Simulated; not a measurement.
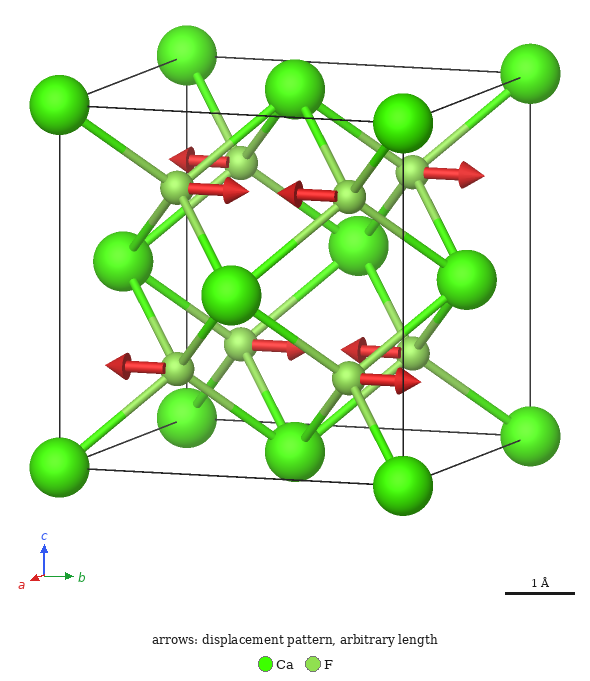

One vibrational mode of a crystal of CaF2 relaxed at −3 GPa at the zone centre. Displacements are drawn as red arrows; their common scale and sign are arbitrary. The picture is a ball-and-stick view of the conventional cell (4 times the calculation's cell), seen slightly off an axis. Lengths and directions refer to the drawn axes.

Level of theory: DFT LDA, scalar-relativistic, plane waves, PAW. Settings: plane-wave cutoff 420 eV; k-point mesh 8 × 8 × 8; occupations fixed; target pressure -3 GPa; no spin polarisation.

Frequencies are those without the non-analytic (LO–TO) term.

### What mode is this, and where does it lie in the spectrum?

This is the T₂g mode (triply degenerate; one member of the set is drawn) at 39.9 meV, the highest optical level, Raman-active by symmetry. The Ca atoms stay at rest; atoms of one kind move against one another, with no net shift of their sublattice.

The LDA phonon run behind this needed 53 s of wall time on one thread of Intel Xeon at 2.5 GHz (Skylake/Cascade Lake), with a peak memory of 0.53 GiB. The host was shared with other jobs. The program was a development build.
